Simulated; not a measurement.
**Run report: TiOs, single-point calculation**

The run: single-point calculation of TiOs (Pm-3m, 2 atoms in the cell). Method and program: DFT, PBE, all-electron LAPW, no spin polarisation.

The structure derives from an entry of the Crystallography Open Database. Some settings of this run were made unusual or wrong on purpose.

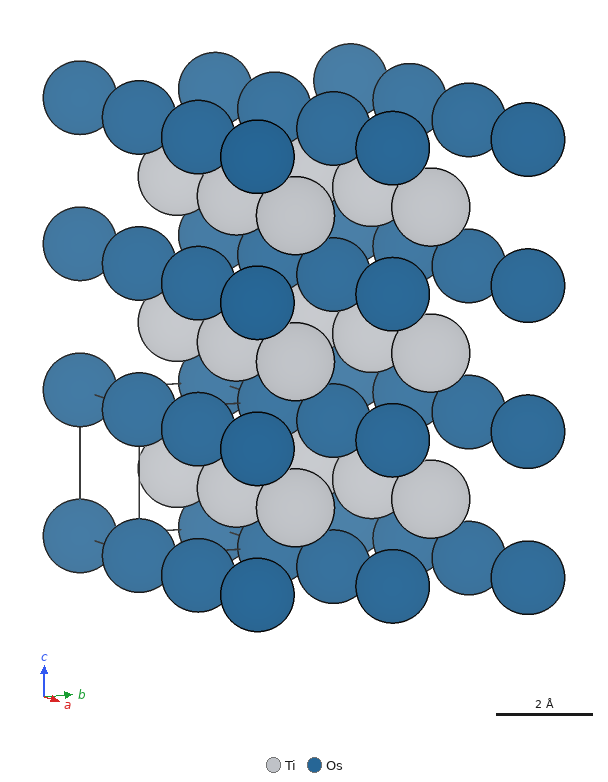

The input geometry (spheres-only view of the cell of the calculation, repeated 3 × 2 × 3, seen slightly off an axis). An atom can appear more than once, as a periodic image.

The input:
```yaml
crystal:
  lattice:
    - [3.08, 0.0, 0.0]
    - [0.0, 3.08, 0.0]
    - [0.0, 0.0, 3.08]
  atoms:
    - { symbol: Ti, position: [0.5, 0.5, 0.5] }
    - { symbol: Os, position: [0.0, 0.0, 0.0] }
kpoints:
  mp_grid: { grid: [10, 10, 10] }
scf:
  occupations: { method: fermi_dirac, width: 0.05 }
  convergence: { dr2_threshold: 1.0e-16 }
  max_iter: 75
hamiltonian:
  xc: pbe
  pseudopotentials: { kind: all_electron, lapw: { basis_error: 0.001 } }
output:
  forces: true
  stress: true
  eigenvalues: true
  populations: true
```

Run on 1 thread of Arm Neoverse V1, 112 GiB of memory available, shared host.

Launched with:
```bash
dft run input.yaml --threads 1 --pin off --max-ram 2048MiB --backend cpu --events-out ev --progress --plain --runs-dir out
```

What the program printed:
```
Ti: projections on atomic orbitals take those of the free atom 1s2 2s2 2p6 3s2 3p6 3d2 4s2, of charge +0.00 (hamiltonian.pseudopotentials.projection_atoms)
Os: projections on atomic orbitals take those of the free atom 1s2 2s2 2p6 3s2 3p6 3d10 4s2 4p6 4d10 4f14 5s2 5p6 5d6 6s2, of charge +0.00 (hamiltonian.pseudopotentials.projection_atoms)
LAPW: plane waves up to 8.500 Å⁻¹, error target 1.0e-3 eV per atom; small_component_spin mean_spin; Ti in spheres of 1.293 Å, 12 of its electrons in bands, Dirac shells []; Os in spheres of 1.375 Å, 40 of its electrons in bands, Dirac shells [] (how accurate: hamiltonian.pseudopotentials.lapw.basis_error, Limitations)
Engine: dft, aarch64-unknown-linux-gnu
Pseudopotentials: kind: all_electron
Pseudopotential: Ti, LAPW, valence charge 12, lapw/all_electron/scalar/gaussian/Ti, Koelling and Harmon's equation, gaussian nucleus
Pseudopotential: Os, LAPW, valence charge 40, lapw/all_electron/scalar/gaussian/Os, Koelling and Harmon's equation, gaussian nucleus
Functional definition: PBE
  parameter kappa = 0.804
  parameter beta = 0.06672455060314922
  exchange = pbe_x(kappa = kappa, mu = beta*pi^2/3)
  correlation = pbe_c(beta = beta)
Crystal: 2 atoms, lattice volume = 29.218 Å³
Basis set: ecut = 275.27388211959885 eV, 305 PW (Γ), exchange–correlation at level 2
Bands: 32, of which v1, the nominal top of the filled ones, is band 26 counted from 1 (25 counted from 0)
Symmetry: 48 space group operations
Space group: Pm-3m (ITA 221), of the structure as read, at distance tolerance 3.1e-5 Å
k-points: 56 of 1000
Non-local potential: Ti, projectors of the file, none
Non-local potential: Os, projectors of the file, none
Initial density: superposition of atomic densities (chi_scale 0.1, normalization cell, long waves kept (reshape's long-wave potential 0.00 eV rms))
Initial wavefunctions: plane waves of lowest kinetic energy (no species holds an atomic orbital)
Functional: x = pbe(κ = 0.804, μ = 0.2195149727645171), c = pbe(β = 0.06672455060314922)
iter 1 solved again at ethr=7.12e-4 eV; its pass at ethr=1.00e-1 eV (dr2=3.70e-1 eV) is discarded
SCF iter   1: F=—  HF=-492661.115431 eV  |F-HF|=—  |Δ(HF+E_count)|=         —  Δρ=3.69e-2  dr2=3.71e-1  ethr=7.12e-4  ⟨swp⟩=2.3  Hψ=11365  notcnv=0
preconditioner: auto → Resta (q_TF=auto, 3.003 Å⁻¹)  ε∞=14.4  [insulator: Δε(μ)=0.214 eV  Ē_g=6.507 eV  σ=0.050 eV  W_gap=0.65  n_scr=18 (ndim 8)  ℏωp=23.8 eV  f_vac=0.000  D(μ)=0.34/eV (n_scr^D=0)  ε∞_Penn≈14.4]
SCF iter   2: F=—  HF=-492660.753559 eV  |F-HF|=—  |Δ(HF+E_count)|=   3.62e-1  Δρ=2.54e-2  dr2=2.68e-1  ethr=7.12e-4  ⟨swp⟩=2.5  Hψ=5707  notcnv=0
SCF iter   3: F=—  HF=-492660.718490 eV  |F-HF|=—  |Δ(HF+E_count)|=   3.51e-2  Δρ=2.30e-2  dr2=2.52e-1  ethr=5.15e-4  ⟨swp⟩=2.0  Hψ=5467  notcnv=0
SCF iter   4: F=—  HF=-492660.665280 eV  |F-HF|=—  |Δ(HF+E_count)|=   5.32e-2  Δρ=1.26e-2  dr2=6.69e-2  ethr=4.85e-4  ⟨swp⟩=2.0  Hψ=5181  notcnv=0
SCF iter   5: F=—  HF=-492660.653127 eV  |F-HF|=—  |Δ(HF+E_count)|=         —  Δρ=4.29e-3  dr2=6.70e-3  ethr=1.29e-4  ⟨swp⟩=2.0  Hψ=5335  notcnv=0
the basis was enlarged: its passes take 614.5 KiB over the memory plan, 1 of 1 planned eigensolver slots
iter 6 solved again at ethr=8.05e-7 eV; its pass at ethr=1.29e-5 eV (dr2=4.19e-4 eV) is discarded
SCF iter   6: F=—  HF=-492660.652862 eV  |F-HF|=—  |Δ(HF+E_count)|=   2.65e-4  Δρ=1.28e-3  dr2=4.18e-4  ethr=8.05e-7  ⟨swp⟩=2.0  Hψ=8972  notcnv=0
SCF iter   7: F=—  HF=-492660.652975 eV  |F-HF|=—  |Δ(HF+E_count)|=   1.14e-4  Δρ=6.07e-4  dr2=1.88e-4  ethr=8.04e-7  ⟨swp⟩=2.0  Hψ=5326  notcnv=0
SCF iter   8: F=—  HF=-492660.652945 eV  |F-HF|=—  |Δ(HF+E_count)|=   3.05e-5  Δρ=1.72e-4  dr2=1.47e-5  ethr=3.61e-7  ⟨swp⟩=2.0  Hψ=5326  notcnv=0
SCF iter   9: F=—  HF=-492660.652943 eV  |F-HF|=—  |Δ(HF+E_count)|=   2.15e-6  Δρ=3.11e-5  dr2=4.87e-7  ethr=2.84e-8  ⟨swp⟩=2.0  Hψ=5326  notcnv=0
SCF iter  10: F=—  HF=-492660.652943 eV  |F-HF|=—  |Δ(HF+E_count)|=   8.35e-8  Δρ=3.55e-6  dr2=5.32e-9  ethr=9.37e-10  ⟨swp⟩=2.0  Hψ=5326  notcnv=0
SCF iter  11: F=—  HF=-492660.652943 eV  |F-HF|=—  |Δ(HF+E_count)|=  7.57e-10  Δρ=9.06e-7  dr2=3.93e-10  ethr=1.02e-11  ⟨swp⟩=2.0  Hψ=5326  notcnv=0
SCF iter  12: F=—  HF=-492660.652943 eV  |F-HF|=—  |Δ(HF+E_count)|=  5.82e-11  Δρ=1.72e-7  dr2=6.41e-12  ethr=5.18e-12 (applied; sched 1.00e-12)  ⟨swp⟩=2.0  Hψ=5326  notcnv=0
SCF iter  13: F=—  HF=-492660.652943 eV  |F-HF|=—  |Δ(HF+E_count)|=  6.98e-10  Δρ=4.35e-8  dr2=5.14e-13  ethr=5.18e-12 (applied; sched 1.00e-12)  ⟨swp⟩=2.0  Hψ=5326  notcnv=0
SCF iter  14: F=—  HF=-492660.652943 eV  |F-HF|=—  |Δ(HF+E_count)|=  1.75e-10  Δρ=2.56e-8  dr2=2.84e-13  ethr=5.18e-12 (applied; sched 1.00e-12)  ⟨swp⟩=2.0  Hψ=5326  notcnv=0
SCF iter  15: F=—  HF=-492660.652943 eV  |F-HF|=—  |Δ(HF+E_count)|=  6.40e-10  Δρ=1.94e-8  dr2=1.44e-13  ethr=5.18e-12 (applied; sched 1.00e-12)  ⟨swp⟩=2.0  Hψ=5326  notcnv=0
SCF iter  16: F=—  HF=-492660.652943 eV  |F-HF|=—  |Δ(HF+E_count)|=   1.11e-9  Δρ=1.49e-8  dr2=4.50e-14  ethr=5.18e-12 (applied; sched 1.00e-12)  ⟨swp⟩=2.0  Hψ=5326  notcnv=0
SCF iter  17: F=—  HF=-492660.652943 eV  |F-HF|=—  |Δ(HF+E_count)|=  9.31e-10  Δρ=1.26e-8  dr2=1.37e-14  ethr=5.18e-12 (applied; sched 1.00e-12)  ⟨swp⟩=2.0  Hψ=5326  notcnv=0
SCF iter  18: F=—  HF=-492660.652943 eV  |F-HF|=—  |Δ(HF+E_count)|=  3.49e-10  Δρ=1.16e-8  dr2=1.86e-15  ethr=5.18e-12 (applied; sched 1.00e-12)  ⟨swp⟩=2.0  Hψ=5326  notcnv=0
SCF iter  19: F=—  HF=-492660.652943 eV  |F-HF|=—  |Δ(HF+E_count)|=  1.75e-10  Δρ=1.10e-8  dr2=4.90e-16  ethr=5.18e-12 (applied; sched 1.00e-12)  ⟨swp⟩=2.0  Hψ=5326  notcnv=0
SCF iter  20: F=-492660.652943 eV  HF=-492660.652943 eV  |F-HF|=2.33e-10  |Δ(HF+E_count)|=  2.33e-10  Δρ=1.15e-8  dr2=3.94e-17  ethr=5.18e-12 (applied; sched 1.00e-12)  ⟨swp⟩=2.0  Hψ=5241  notcnv=0
SCF 1 converged in 20 iterations: F = -492660.652943 eV  dr2 = 3.94e-17
```

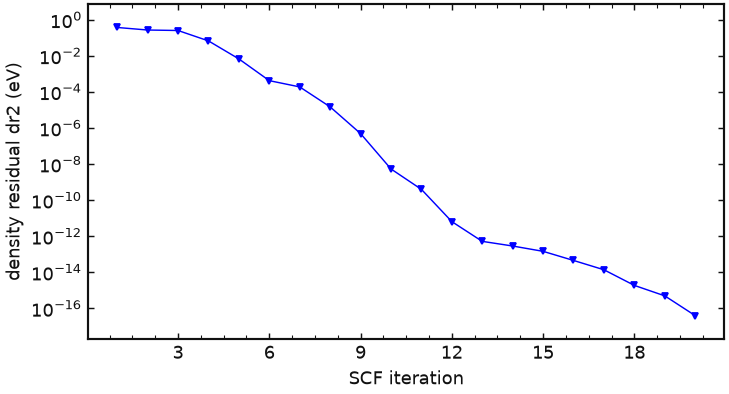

Convergence of the self-consistent field: density residual dr2 against the SCF iteration. The residual falls at every step.

```
SCF converged after 20 iterations
Free energy (F): -492660.652943 eV
Harris-Foulkes:  -492660.652943 eV  (|F-HF|=2.33e-10)
Internal energy: -492660.649574 eV  (E = F + TS)
E sigma→0 (E₀):  -492660.651258 eV
Entropy (-TS):   -0.003369 eV (-1.685 meV/atom)
Fermi energy:    23.849040 eV
--- Per-component energies (eV) ---
  E_band       = -2877.156868
  E_kinetic    = 552772.914899
  E_xc         = -10408.171909
  E_electrostatic = -1035025.392564  (all electrons and nuclei)
  E_smearing   = -0.003369  (= −TS)
  E_closure    = 0.000000  (closes the sum)
  E_atoms      = -492641.532353  (free atoms, spherical and without spin; not in F)
  Σ components = -492660.652943   (vs F -492660.652943, Δ=0.00e0)
  Basis errors (estimates in eV, not in F): energy 2.1e-4 per atom: plane waves 1.7e-4 (9.0e-5 summed), levels above the bands 6.6e-67, relativity 4.5e-8, radial functions 3.7e-5, core shells 6.4e-7; eigenvalues (radial functions only) 1.2e-6; not estimated: angular momenta, meshes, grids; target (lapw.basis_error) 1.0e-3; muffin-tin radii Ti 1.293 Å, Os 1.375 Å
--- Forces (eV/Å), atoms counted from 1 ---
  atom   1  Ti    -0.00000000    -0.00000000     0.00000000
  atom   2  Os    -0.00000000     0.00000000     0.00000000
  max |Σ_I F_I| component: 8.41e-30 eV/Å
--- Stress (GPa, compression-positive) ---
        3.299239       0.000000      -0.000000
        0.000000       3.299239       0.000000
       -0.000000       0.000000       3.299239
  P = ⅓ Tr σ = 3.2992 GPa (32.992 kbar)
--- Band table (eV; the first three rows and the last of 56) ---
  k-point 0: bands = ["-243.1907", "-243.1907", "-243.1183", "-243.1183", "-243.1183", "-62.1057", "-33.1426", "-22.7319", "-22.7319", "-22.7319", "-22.6925", "-22.6925", "-22.6925", "-22.6418", "-21.4885", "-21.4885", "-21.4885", "-9.2940", "-9.2940", "-9.2940", "15.2923", "18.5393", "18.5393", "22.4825", "22.4825", "22.4825", "25.6809", "25.6809", "27.4869", "27.4869", "27.4869", "32.7276"]
  k-point 1: bands = ["-243.1907", "-243.1907", "-243.1183", "-243.1183", "-243.1183", "-62.1051", "-33.1410", "-22.7322", "-22.7319", "-22.7319", "-22.6925", "-22.6924", "-22.6924", "-22.6418", "-21.5017", "-21.4868", "-21.4868", "-9.3186", "-9.2943", "-9.2943", "15.5103", "18.6428", "18.7038", "22.4419", "22.4419", "22.5625", "25.4601", "25.7580", "27.0280", "27.0280", "27.3554", "31.9753"]
  k-point 2: bands = ["-243.1907", "-243.1907", "-243.1183", "-243.1183", "-243.1183", "-62.1037", "-33.1370", "-22.7329", "-22.7317", "-22.7317", "-22.6926", "-22.6922", "-22.6922", "-22.6419", "-21.5361", "-21.4822", "-21.4822", "-9.3826", "-9.2950", "-9.2950", "16.1256", "18.9430", "19.1525", "22.3450", "22.3450", "22.7933", "24.8631", "25.9546", "26.1170", "26.1170", "26.9922", "30.3497"]
  k-point 55: bands = ["-243.1907", "-243.1907", "-243.1183", "-243.1183", "-243.1183", "-62.0891", "-33.0791", "-22.7343", "-22.7343", "-22.7343", "-22.6912", "-22.6912", "-22.6912", "-22.6422", "-21.6071", "-21.6071", "-21.6071", "-9.4962", "-9.4962", "-9.4962", "20.1324", "20.1324", "20.1324", "22.2575", "22.2575", "22.2575", "25.1639", "25.1639", "26.8348", "26.8348", "30.5516", "33.5325"]
--- Löwdin populations: 2 sites ---
  site symbol       q [e]
     0     Ti     21.7382
     1     Os     75.9842
  spilling = 0.002833 (of n_electrons = 98.000000)
```

File populations.tsv:
```
# site	symbol	l	j	q
# orbitals = lowdin
# n_electrons = 98.000000
# spilling = 0.002833
# projection_atom_Ti: 1s2 2s2 2p6 3s2 3p6 3d2 4s2
# projection_atom_Os: 1s2 2s2 2p6 3s2 3p6 3d10 4s2 4p6 4d10 4f14 5s2 5p6 5d6 6s2
0	Ti	0_1S	-	1.999979
0	Ti	0_2S	-	1.998793
0	Ti	0_3S	-	1.966238
0	Ti	0_4S	-	0.847664
0	Ti	1_2P	-	5.999990
0	Ti	1_3P	-	5.994849
0	Ti	2_3D	-	2.930638
1	Os	0_1S	-	1.999999
1	Os	0_2S	-	1.999978
1	Os	0_3S	-	1.999723
1	Os	0_4S	-	1.997251
1	Os	0_5S	-	1.962529
1	Os	0_6S	-	0.963500
1	Os	1_2P	-	6.000000
1	Os	1_3P	-	5.999998
1	Os	1_4P	-	5.999885
1	Os	1_5P	-	5.987774
1	Os	2_3D	-	10.000000
1	Os	2_4D	-	9.999967
1	Os	2_5D	-	7.073694
1	Os	3_4F	-	13.999879
```

Outcome:

- outcome: converged
- space group (tolerance 0.01 Å): Pm-3m (221)
- electrons in bands: 52
- free energy: −492660.6529 eV
- Fermi energy: 23.849 eV
- pressure: 3.30 GPa
- largest force (length of the vector): under 0.001 eV/Å
- wall time: 36 s
- peak memory: 0.38 GiB

The input was spoiled on purpose: an extremely tight threshold (`scf.convergence.dr2_threshold`). The threshold was met all the same, at the cost of more iterations.
